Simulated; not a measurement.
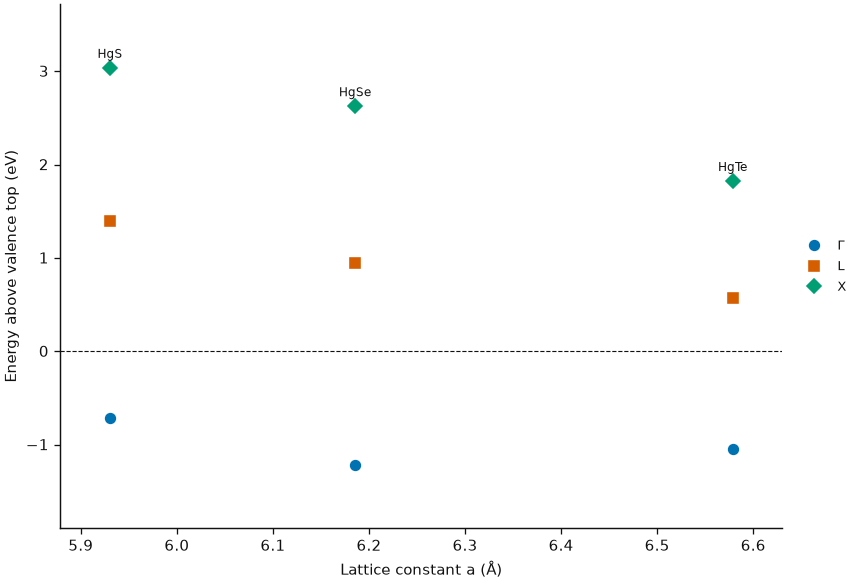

Lowest conduction level at each named k point, counted from the valence-band top at Γ, for three zincblende crystals against the lattice constant, each in a cell relaxed with r2SCAN. A negative value at Γ means that the s-like level, then filled, lies under the p-like triplet: the bands are inverted and there is no gap. All by the program with LDA, without spin-orbit coupling, no moments; potentials: built-in PAW set.

Question: How does the value at Γ change from S to Te?

Answer: HgS −0.72, HgSe −1.22 and HgTe −1.05 eV: it doesn't move in one direction down the group.

| compound | a (Å) | k mesh | Γ (eV) | L (eV) | X (eV) |
| --- | --- | --- | --- | --- | --- |
| HgS | 5.930 | 8×8×8 | −0.72 | 1.40 | 3.04 |
| HgSe | 6.185 | 8×8×8 | −1.22 | 0.94 | 2.63 |
| HgTe | 6.578 | 6×6×6 | −1.05 | 0.57 | 1.83 |

The PAW data sets were made with another functional. Spin-orbit coupling is left out, which matters for Hg, Te and Se. The usual form of HgS is cinnabar. Whether the bands of zincblende HgS are inverted is disputed; GW and measurements point to a positive gap.

Run times: 3 timed runs behind this (LDA single point; inputs of 2 atoms) took 1.2 to 1.9 s of wall time each, on 2 threads of Arm Neoverse V1 or Intel Xeon 6975P-C (Granite Rapids), where recorded. Some hosts were shared with other jobs. The program was a development build.
